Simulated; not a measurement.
System: BeCo, space group Pm-3m (No. 221).

Structure:
```xyz
2
Lattice="2.6060 0.0000 0.0000 0.0000 2.6060 0.0000 0.0000 0.0000 2.6060" Properties=species:S:1:pos:R:3 pbc="T T T"
Be    0.0000    0.0000    0.0000
Co    1.3030    1.3030    1.3030
```

One of the inputs:
```
crystal:
  lattice:
    - [2.606, 0.0, 0.0]
    - [0.0, 2.606, 0.0]
    - [0.0, 0.0, 2.606]
  atoms:
    - { symbol: Be, position: [0.0, 0.0, 0.0] }
    - { symbol: Co, position: [0.5, 0.5, 0.5], spin: 2.0 }
magnetization:
  spin_polarized: true
kpoints:
  mp_grid: { grid: [14, 14, 14] }
  band_path:
    path:
      - [0.0, 0.0, 0.0]
      - [0.0, 0.5, 0.0]
      - [0.5, 0.5, 0.0]
      - [0.0, 0.0, 0.0]
      - [0.5, 0.5, 0.5]
      - [0.0, 0.5, 0.0]
      - [0.5, 0.5, 0.5]
      - [0.5, 0.5, 0.0]
    npoints: 8
scf:
  occupations: { method: fermi_dirac, width: 0.05 }
hamiltonian:
  xc: pbe
  pseudopotentials: { kind: all_electron, lapw: { basis_error: 0.0005 } }
output:
  forces: true
  stress: true
  eigenvalues: true
  fatbands: true
  populations: true
  dos: { projected: true, de: 0.2, e_range: [-14, 8] }
```

How it was computed, with an electronic-structure code: periodic Kohn-Sham DFT of a crystal at fixed atoms, scaled to the stated factor times the given cell; pressure positive in compression, energy less spherical unpolarised free atoms. Level: PBE, collinear spin. The state reached is ferromagnetic.

- method: all-electron LAPW
- relativity: scalar
- k mesh: 14×14×14
- occupations: Fermi–Dirac
- smearing width: 0.05 eV
- basis error target: 0.5 (meV/atom)
- nucleus: Gaussian

V(given) is 8.85 Å³/atom.

Describe the result: the energy less free atoms, pressure and cell moment against V/V(given). The V/V(given) takes the values 0.950, 0.975, 1.000, 1.025, 1.050.

A third-order Birch–Murnaghan fit gives V0 = 8.71 Å³/atom, B0 = 201 GPa and B′ = 4.8. The energy less free atoms is −6.3063 eV/atom at V/V(given) 0.950 and −6.2920 eV/atom at 1.050; the lowest computed point is at V/V(given) 0.975 (−6.3129 eV/atom). The pressure falls from 7.6 GPa at V/V(given) 0.950 to −11.2 GPa at 1.050, and changes sign near 0.985. The cell moment rises from 0.360 μB at V/V(given) 0.950 to 0.406 μB at 1.050.

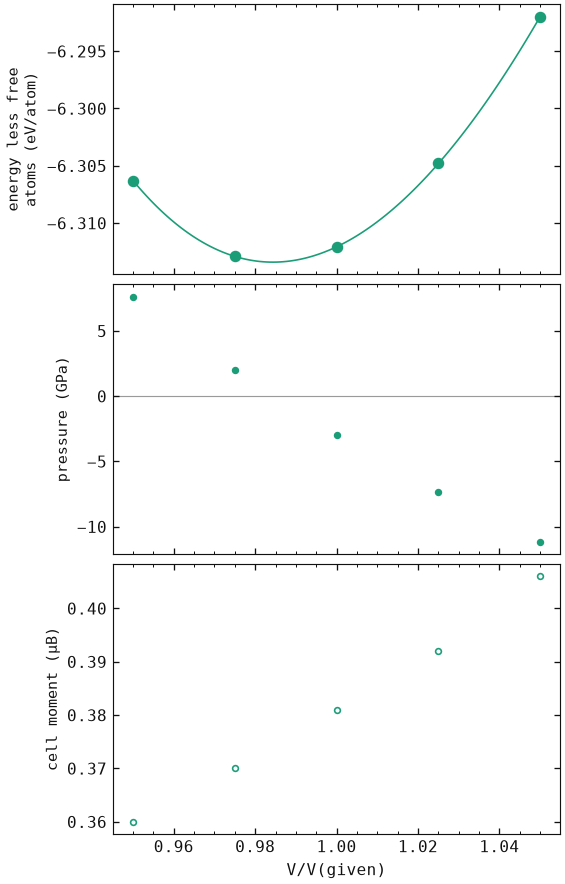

Note: the moment on Co can depend on the start.

Run times: 5 timed runs behind this (inputs of 2 atoms) took 30 to 37 s of wall time each (median 33 s), on one thread (processor not recorded). The program was a development build.
